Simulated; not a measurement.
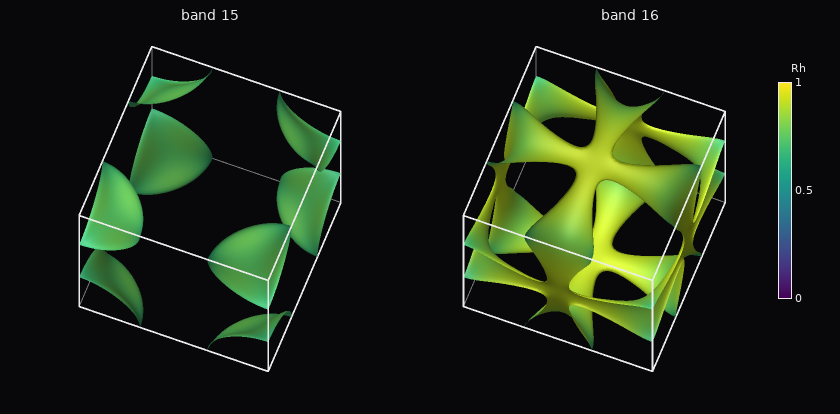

Fermi surface of InRh (Pm-3m), coloured by the weight of the states on Rh (Voronoi cells).

Level of theory: DFT PBE, scalar-relativistic, plane waves, PAW; levels and slopes on a dense k mesh at the converged density. No spin polarisation. Mesh 34×34×34, interpolated with the band slopes. Cell and positions as given, without relaxation (residual pressure 6 GPa).

**How much Rh character do the sheets have, and what else?**

Band 15: Rh (74 %) and In (26 %). Band 16: Rh (90 %) and In (10 %).

Spin-orbit coupling is left out; with In and Rh it can split, shift or remove sheets.

Run time: the run behind this (2 atoms in its input) took 23 s of wall time on one thread of Intel Xeon Platinum 8488C (Sapphire Rapids), with a peak memory of 0.65 GiB. The host was shared, and the program was a development build.
